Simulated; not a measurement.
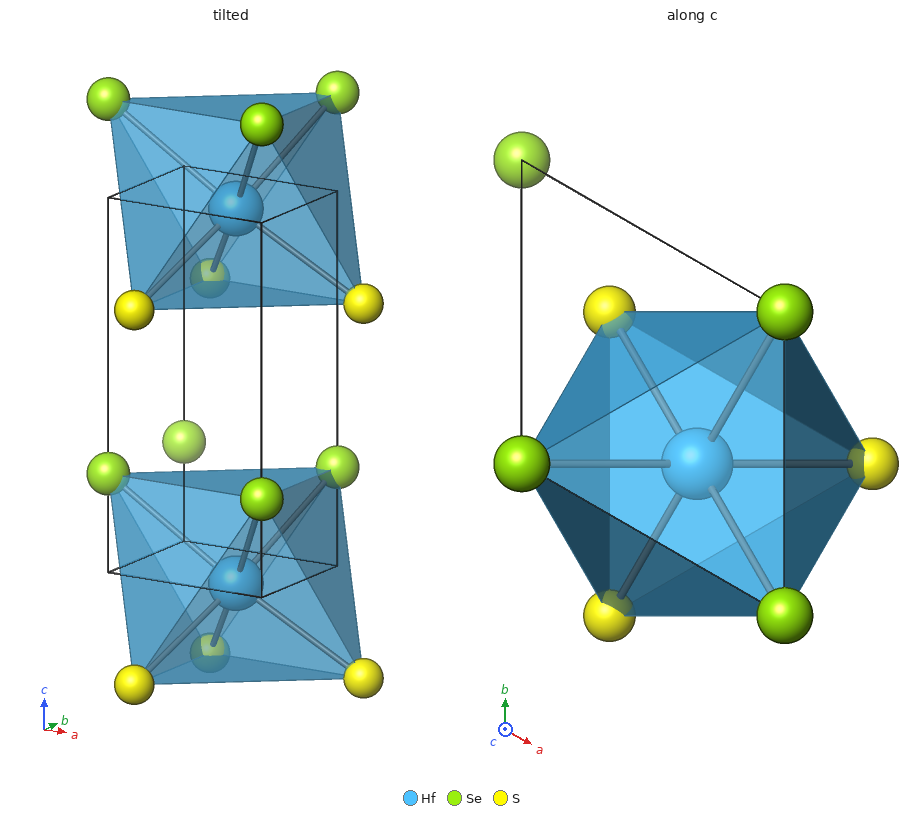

This polyhedral model is shown slightly off an axis and along the c axis. The wireframe shows the conventional unit cell. Some atoms of the next cells are drawn as well.

HfSeS, space group P3m1 (No. 156), a = 3.661 Å, b = 3.661 Å, c = 5.934 Å, α = 90.00°, β = 90.00°, γ = 120.00°. The model was built from a structure listed in the Materials Project. Earlier steps of the study may have refined or changed the cell and positions. An electronic-structure calculation with the program was run on it.

This one geometry was computed with an electronic-structure code (DFT, plane waves, PAW) at four levels of theory: r2SCAN, PBE+D3(BJ) with spin-orbit coupling, LDA and PBE+D3(BJ).

Which level gives the highest pressure at this volume, and what does that say about its equilibrium volume?

Answer. Highest: r2SCAN (1.6 GPa), which points to the largest equilibrium volume. Lowest, with the smallest volume: LDA (-3.5 GPa). Levels within 0.5 GPa of each other can't be told apart.

How does the band gap change with the level of theory?

Answer. PBE+D3(BJ) with spin-orbit coupling: a gap of 0.41 eV, indirect; LDA: a gap of 0.41 eV, indirect; PBE+D3(BJ): a gap of 0.54 eV, indirect; r2SCAN: a gap of 0.86 eV, indirect.

Collect the results in a table.

Answer.
| level | cutoff (eV) | k-mesh of the run's cell | gap (eV) | pressure (GPa) |
| --- | --- | --- | --- | --- |
| r2SCAN | 500 | 12×12×6 | 0.86 | 1.6 |
| PBE+D3(BJ) with spin-orbit coupling | 420 | 12×12×6 | 0.41 | -0.1 |
| LDA | 420 | 12×12×6 | 0.41 | -3.5 |
| PBE+D3(BJ) | 420 | 12×12×6 | 0.54 | 0.0 |

Gaps are taken on the k-mesh or band path of each run.

Wall-clock times with 3 atoms in the input: LDA single point, 78 s; PBE+D3(BJ) single point, 80 s; r2SCAN single point, 2.1 min; PBE+D3(BJ) single point with spin-orbit coupling, 3 min. They ran on one thread (processor not recorded). The times give a sense of scale, and aren't a controlled comparison. The program was a development build.
